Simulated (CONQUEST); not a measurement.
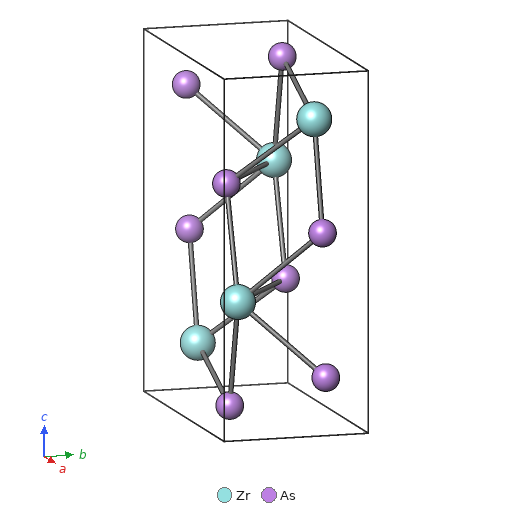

System: ZrAs₂, space group Pnma (No. 62). The picture shows the conventional cell.

Starting cell:
```xyz
12
Lattice="3.6890 0.0000 0.0000 0.0000 6.8010 0.0000 0.0000 0.0000 9.0270" Properties=species:S:1:pos:R:3 pbc="T T T"
Zr    2.7668    1.8703    3.0782
Zr    0.9223    4.9307    5.9488
Zr    0.9223    1.5302    7.5917
Zr    2.7668    5.2708    1.4353
As    2.7668    2.5708    0.3701
As    0.9223    4.2302    8.6569
As    0.9223    0.8297    4.8836
As    2.7668    5.9713    4.1434
As    2.7668    2.8496    5.8495
As    0.9223    3.9514    3.1775
As    0.9223    0.5509    1.3360
As    2.7668    6.2501    7.6910
```

Method: DFT in numerical atomic orbitals with pseudopotentials, no spin polarisation; energies at scaled volumes of the given cell, shape and fractions fixed, counted from the fit's minimum, third-order Birch-Murnaghan fit (CONQUEST 1.3). Level: PBE.

k mesh 7×4×3; occupations Fermi–Dirac; smearing width 0.05 eV; potentials PseudoDojo NC PBE; program settings basis DZP, grid points 36,64,96.

Describe the result: the energy and pressure against volume. The volume takes the values 17.74, 18.12, 18.50, 18.87, 19.25, 19.63, 20.01 Å³/atom.

A third-order Birch–Murnaghan fit gives V0 = 19.68 Å³/atom, B0 = 112 GPa and B′ = 3.5. The energy is 78.10 meV/atom at volume 17.74 Å³/atom and 1.79 meV/atom at 20.01 Å³/atom; the lowest computed point is at volume 19.63 Å³/atom (0.08 meV/atom). The pressure falls from 14.06 GPa at volume 17.74 Å³/atom to −1.79 GPa at 20.01 Å³/atom, and changes sign near 19.69 Å³/atom.

| volume (Å³/atom) | energy (meV/atom) | pressure (GPa) |
| --- | --- | --- |
| 17.74 | 78.10 | 14.06 |
| 18.12 | 49.07 | 10.66 |
| 18.50 | 27.54 | 7.69 |
| 18.87 | 12.37 | 5.16 |
| 19.25 | 3.41 | 2.53 |
| 19.63 | 0.08 | 0.32 |
| 20.01 | 1.79 | −1.79 |

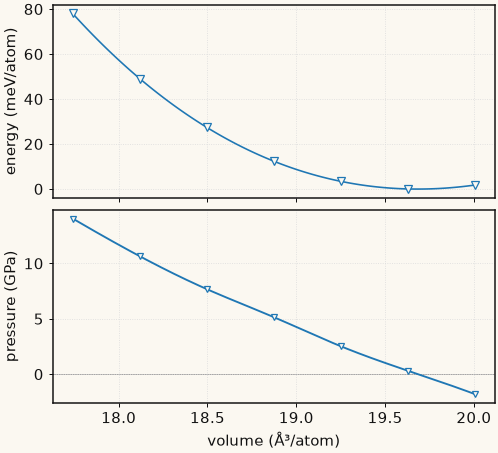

Limits of the calculation: shape and atomic fractions are frozen while scaling, which makes layered, chain and framework solids too stiff.

Timing: the PBE equation of state behind this took 21 min of wall time on one thread of AMD EPYC 9B14 (Zen 4). The host was shared with other jobs, which can slow a run.
